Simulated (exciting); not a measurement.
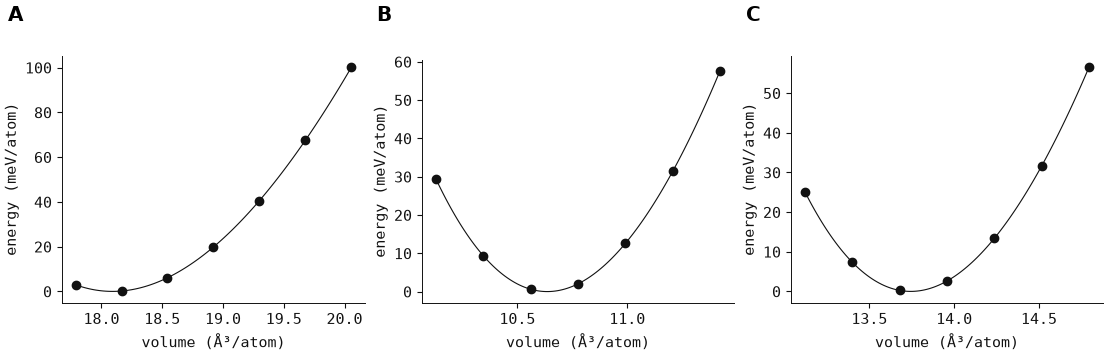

Each panel shows the energy against volume for one of these solids: Nb, Fm-3m (No. 225); TaN, P-6m2 (No. 187); TiRh₃, Pm-3m (No. 221).

Calculation (exciting sodium): all-electron LAPW DFT, no spin polarisation; energies at scaled volumes of the given cell, shape and fractions fixed, counted from the fit's minimum, third-order Birch-Murnaghan fit. Level: PBEsol.

Which panel belongs to which solid?

Answer. A is Nb (energy from 0 meV/atom to 100 meV/atom, V0 18.09 Å³/atom, B0 180 GPa); B is TaN (energy from 0.59 meV/atom to 57.64 meV/atom, V0 10.64 Å³/atom, B0 359 GPa); C is TiRh₃ (energy from 0.34 meV/atom to 56.50 meV/atom, V0 13.74 Å³/atom, B0 260 GPa).

For TaN, limits of the calculation: the atomic fractions, and in a volume scan the shape, are frozen while scaling, which makes layered, chain and framework solids too stiff.

Cost: 21 of the runs behind this (PBEsol equation of state) took 20 s to 9.5 min of wall time each (median 5.5 min), on one thread of various Arm Neoverse and Intel Xeon processors. Launch command: `OMP_NUM_THREADS=1 exciting_smp`. The hosts were shared, so the times are rough.
